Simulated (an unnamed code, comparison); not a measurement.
System: MoSi₂ (tetragonal MoSi2-type), space group I4/mmm (No. 139).

Calculation (unnamed code): density functional and related methods for the ideal system with static nuclei, beside a published experiment.

The measurement: powder X-ray diffraction; Czochralski-grown material.

Settings: LDA: 420 eV, k mesh 18×18×18, own relaxed cell; PBE: 420 eV, k mesh 18×18×18, own relaxed cell; PBE+D3(BJ): 420 eV, k mesh 18×18×18, own relaxed cell; PBEsol: 420 eV, k mesh 18×18×18, own relaxed cell; r2SCAN: 500 eV, k mesh 18×18×18, own relaxed cell.

Predict the lattice constant a (I4/mmm, standard setting) by several levels of theory beside the measured value. The cases: LDA; PBE; PBE+D3(BJ); PBEsol; r2SCAN.

The measured value is 3.20519 Å. Nearest: r2SCAN. From nearest to farthest: r2SCAN 3.202 (−0.1 %); PBE 3.217 (+0.4 %); PBEsol 3.190 (−0.5 %); PBE+D3(BJ) 3.179 (−0.8 %); LDA 3.174 (−1.0 %) (values in Å). The measurement lies within the span of the levels: LDA falls short and PBE overshoots, the usual pattern of over- and underbinding.

```
    source  lattice constant (Å)
       LDA                 3.174
       PBE                 3.217
PBE+D3(BJ)                 3.179
    PBEsol                 3.190
    r2SCAN                 3.202
  measured                 3.205
```

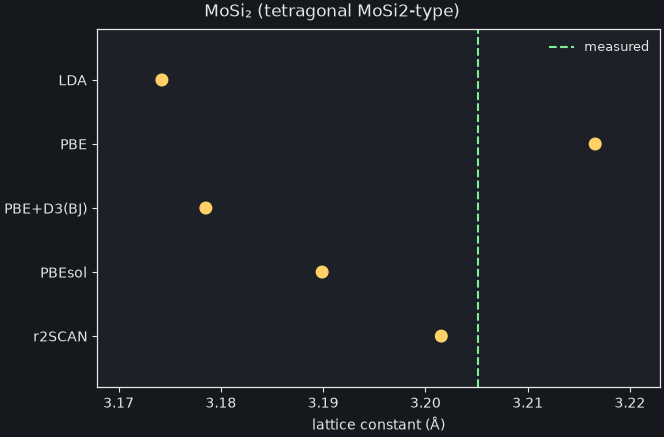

Caveats: about the measurement and the calculation: same quantity of the same phase; measured on powder at unstated temperature, computed with static nuclei; runs made as convergence tests (coarser mesh, lower cutoff, thinner slab) are left out here.

Notes kept with the whole set of runs made for this paper; some concern runs or levels that aren't shown here:
- Warning in the output of PBE, cutoff lowered to 240 eV probe on 8×8×8, PBE, cutoff lowered to 240 eV relax on 18×18×18, PBE, cutoff lowered to 240 eV tightm on 18×18×18: Warning: basis.ecutwfc = 240 eV is below the records' recommended 420 eV, and the density's cutoff is lower with it unless basis.ecutrho_ratio is high enough to keep the records' density cutoff: compare with a run at a higher cutoff
- The levels marked 'coarse k mesh' or 'cutoff lowered' are unconverged on purpose, to show what the saving costs.
- The runs used are flagged as follows: the cutoff lies below the one recommended for the datasets (PBE, cutoff lowered to 240 eV probe on 8×8×8, PBE, cutoff lowered to 240 eV relax on 18×18×18, PBE, cutoff lowered to 240 eV tightm on 18×18×18).
- The levels differ in their occupations: smearing of 0.15 eV for PBE, coarse k mesh, PBE, cutoff lowered to 240 eV, PBE, PBEsol, r2SCAN; smearing of 0.1 eV for LDA, PBE+D3(BJ).
- A check of the database entry that serves as start cell says: an entry of 1927. It is no reference to that extent; relaxed levels don't depend on it.

Time and hardware: 15 of the runs behind this (unnamed code; inputs of 3 atoms) needed 1.5 s to 3.1 min of wall time each (median 74 s), on 1 to 2 threads of various Arm Neoverse and Intel Xeon processors. Among them: PBE single point (2 runs), 1.5 to 2 s each on one thread; PBEsol single point, 2.5 s on one thread; PBEsol cell relaxation (2 runs), 59 to 74 s each on one thread; PBE cell relaxation (5 runs), 8.7 s to 2.1 min each on one thread; LDA cell relaxation, 2.9 min on one thread; PBE+D3(BJ) cell relaxation, 3.1 min on one thread. Launch command of the longest: `dft run input.yaml --threads 1 --pin off --max-ram 2560MiB --backend cpu --events-out ev --progress --plain --runs-dir out`. Each time covers all that its run computed. The hosts were shared with other jobs. The unnamed code was a development build.
